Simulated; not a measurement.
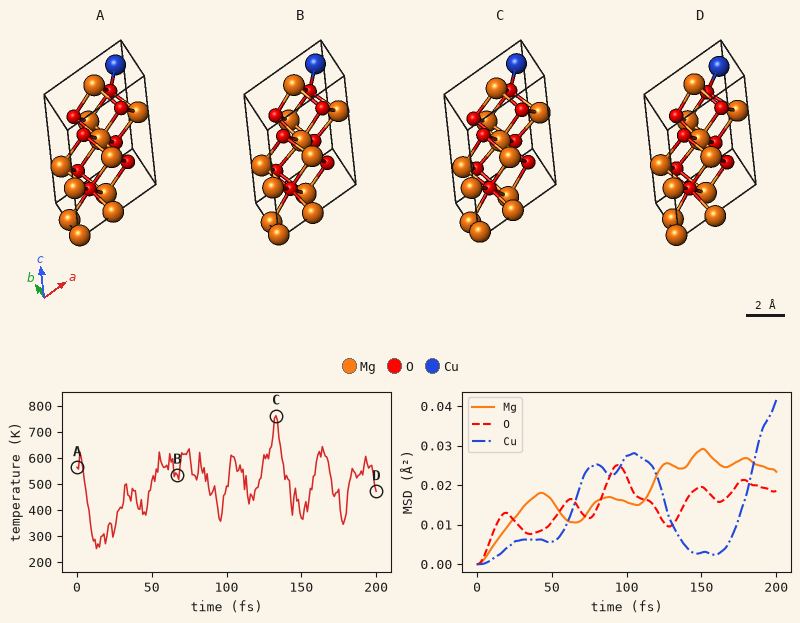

First-principles dynamics of MgO with an interstitial Cu (17 atoms in the cell, charge +1), 200 fs long. Frames (A at 0 fs, B at 67 fs, C at 133 fs, D at 200 fs) and the history of the run. A ball-and-stick model of the reduced simulation cell, seen slightly off an axis. Bonds to atoms that aren't drawn are left out. Lengths and directions refer to the drawn axes.

All numbers below come from an electronic-structure code, DFT r2SCAN-D3(BJ), scalar-relativistic, plane waves, PAW. Run with plane-wave cutoff 200 eV; k-point mesh 2 × 2 × 2; Fermi-Dirac smearing 0.02 eV; low-accuracy preset; Langevin thermostat (NVT); set temperature 600 K; time step 1 fs; friction 0.02 per fs.

Question: Describe the run.

Answer: The mean temperature in the second half is 527 K (standard deviation 87 K). The potential energy in the second half lies on average 56.8 meV per atom above the first frame. Root-mean-square distances from the starting positions over the second half, with the common drift of all atoms taken out: Mg 0.15 Å, O 0.13 Å, Cu 0.13 Å. That is small against the typical shortest distance between atoms in the first frame, about 2.0 Å: the atoms vibrate about their sites and the arrangement holds. The plane-wave cutoff is below what these potentials need, so energies and forces are off.

Limits of the set-up: the cutoff lies below the recommended one; the program's low-accuracy preset was used; the periodic images lie only 6.0 Å apart, so the values are limited by the cell's size; the cell is charged, on a uniform background, and energies carry no finite-size correction.

PAW datasets: the set soft_1.

Timing: the r2SCAN-D3(BJ) dynamics run behind this (17 atoms in its input) needed 8.2 min on 2 threads of Arm Neoverse V2, with a peak memory of 0.42 GiB. Command: `dft run input.yaml --threads 2 --pin off --max-ram 5120MiB --backend cpu --events-out ev --progress --plain --runs-dir out`. The host was shared, so the time is rough. The program was a development build.
